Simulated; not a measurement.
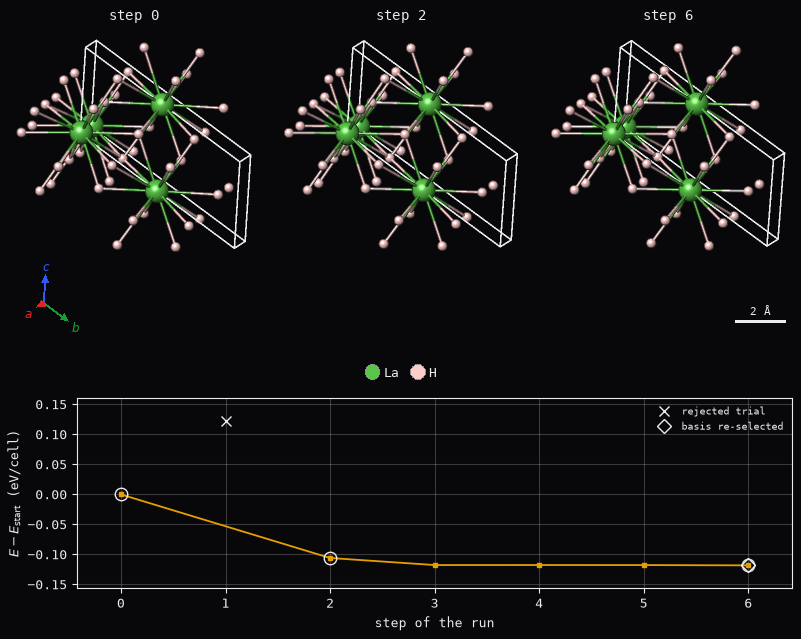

Frames of a relaxation of crystalline LaH3 (built on the database structure type), marked on the history of the run. Style: ball-and-stick. Shown: the cell of the calculation, from a free direction.

Case: shaken.

Level of theory: DFT, PBEsol, plane waves, PAW. Set-up: plane-wave cutoff 420 eV; k-point mesh 6 × 6 × 6; occupations fermi dirac; smearing width 0.05 eV; no spin polarisation; cell and atoms relaxed; force threshold 0.01 eV/Å; at most 120 steps.

What happens along the run?

Answer. An H atom moves most relative to the cell: 0.14 Å along [0 −3 −1]. Largest moves by element: H 0.14 Å, La 0.08 Å. Cell: a 3.843 → 3.877 Å (+0.9 %), b 7.850 → 7.759 Å (−1.2 %), c 3.916 → 3.911 Å (−0.1 %), α 121.2° → 120.2°, β 120.0° → 120.1°, γ 89.1° → 89.4°. Volume +0.7 %. Some distances before and after: H–La 2.664 → 2.818 Å, H–La 2.523 → 2.381 Å, H–La 2.252 → 2.379 Å, H–La 2.939 → 2.819 Å. Among the angles between lasting bonds that change: La–H–La 86.8° → 91.8°, La–H–La 104.0° → 108.9°, La–H–La 93.9° → 89.1°. Within 0.06 Å the space group is P1 at the start and C2/c at the end; at a tighter tolerance it can be lower. The energy falls by 0.118 eV per cell of the calculation in 4 accepted moves (6 points after the start). The largest force component goes from 0.64 to 0.0014 eV/Å. The pressure goes from 1.16 to 0.01 GPa. The line search rejected the trial step at point 1 of the run, counted from 0. At 1 point the geometry stayed and the basis and grid were re-selected for the new cell (energy shift of 0.5 meV per cell of the calculation at most each time). The run took 69 s on 2 threads of Arm Neoverse V2, with other jobs on the host, peak memory 0.47 GiB. Energy changes below include the shifts from bases selected anew. From step 0 to 2: an H atom moves most (0.10 Å), energy −0.106 eV per cell of the calculation. From step 2 to 6: an H atom moves most (0.06 Å), volume +0.7 %, energy −12.3 meV per cell of the calculation.

| step | E − E(0), meV/atom | largest force component, eV/Å | pressure, GPa | volume, Å³/atom | note |
| --- | --- | --- | --- | --- | --- |
| 0 | 0.00 | 0.6358 | 1.16 | 10.338 |  |
| 1 | 15.32 | 1.5825 | 0.11 | 10.487 | rejected |
| 2 | -13.23 | 0.1566 | 0.66 | 10.338 |  |
| 3 | -14.70 | 0.0054 | 0.13 | 10.392 |  |
| 4 | -14.70 | 0.0027 | -0.01 | 10.411 |  |
| 5 | -14.71 | 0.0014 | 0.01 | 10.407 |  |
| 6 | -14.77 | 0.0014 | 0.01 | 10.407 | same geometry, new basis |
